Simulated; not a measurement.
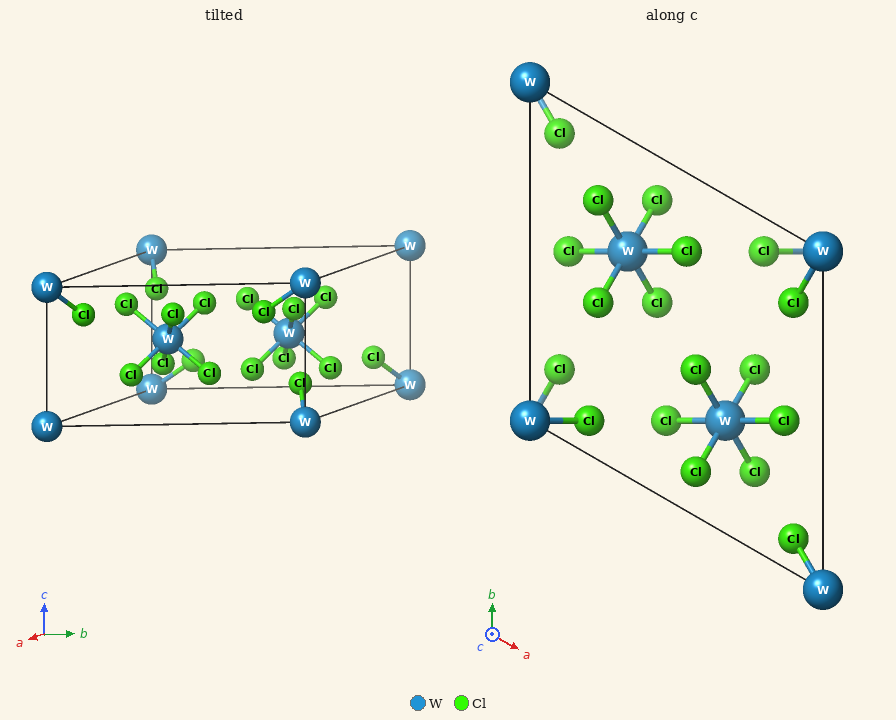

Crystal structure, ball-and-stick style, seen slightly off an axis and along the c axis. Atoms at the boundary of the conventional unit cell (the box) are drawn once for each face, edge or corner they touch.

Determine the stoichiometry.

WCl6. The cell holds 3 W, 18 Cl, counting shared atoms by their share.

To which lattice type does it belong?

Primitive hexagonal lattice; the crystal system is trigonal.

Describe the environment of the W atoms.

Six Cl in an octahedral arrangement.

Describe the environment of the Cl atoms.

One W.

How do the bonded atoms link up through the crystal?

The bonds build separate WCl6 groups.

It derives from a structure listed in the Materials Project. Earlier steps of the study may have refined or changed the cell and positions. An electronic-structure calculation with the program was run on it.

The run behind this (42 atoms in its input) took 6.1 min on 4 threads of Arm Neoverse V2. The host was shared, so the time is rough. The program was a development build.
